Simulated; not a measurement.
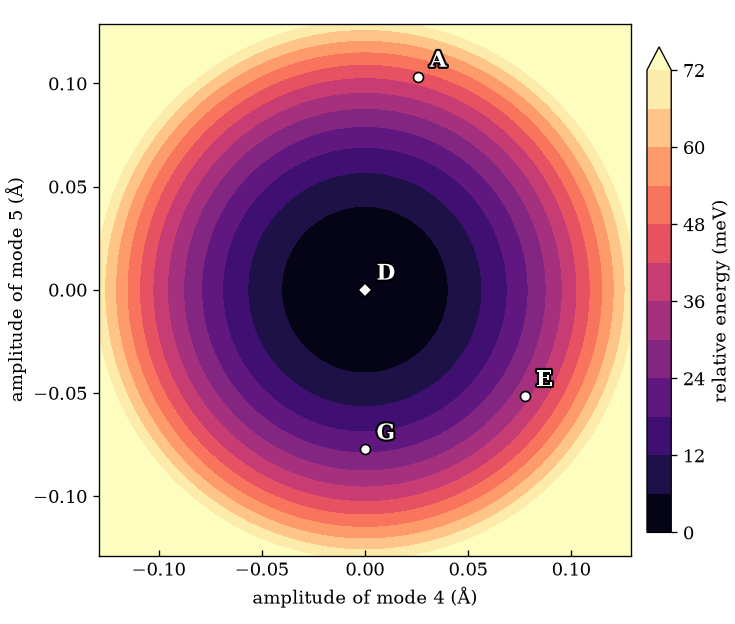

HfS₂ (P-3m1, No. 164; 3 atoms in the cell). 
- The energy is mapped over two normal modes frozen in (zone-centre modes of the 3-atom cell of this scan).
- Coordinates scanned: (1) amplitude of mode 4 (150 cm⁻¹), largest displacement; (2) amplitude of mode 5 (150 cm⁻¹), largest displacement.
- Nothing is relaxed (the cell and all other modes fixed).
- Grid: 11 × 11 points; 36 points were computed and 85 follow by symmetry.
- Points are written as (first, second).
- Energies: meV per cell, counted from the lowest grid point.
- These are results of an electronic-structure code, DFT PBEsol, scalar-relativistic, plane waves, PAW, not measurements. Settings: cutoff 420 eV, k-mesh 9×9×6 in the order of the run's cell vectors, gaussian smearing 0.05 eV, no spin polarisation.

The picture shows filled contours, one colour for all values above the top of the scale, lettered points. Between grid points the surface is interpolated.

> Is A the lowest point of the computed grid?

No. A lies 45 meV above the lowest grid point, which is at (0.000 Å, 0.000 Å).

> Rank the lettered points by energy, lowest first.

D (0 meV), G (23 meV), E (34 meV), A (45 meV).

PAW datasets: the set soft_1.

Run time: the run behind this (3 atoms in its input) took 10 min of wall time on one thread of Intel Xeon 6975P-C (Granite Rapids). Launch command: `dft run input.yaml --threads 1 --pin off --max-ram 2048MiB --backend cpu --events-out ev --progress --plain --runs-dir out`. The host was shared, and the program was a development build.
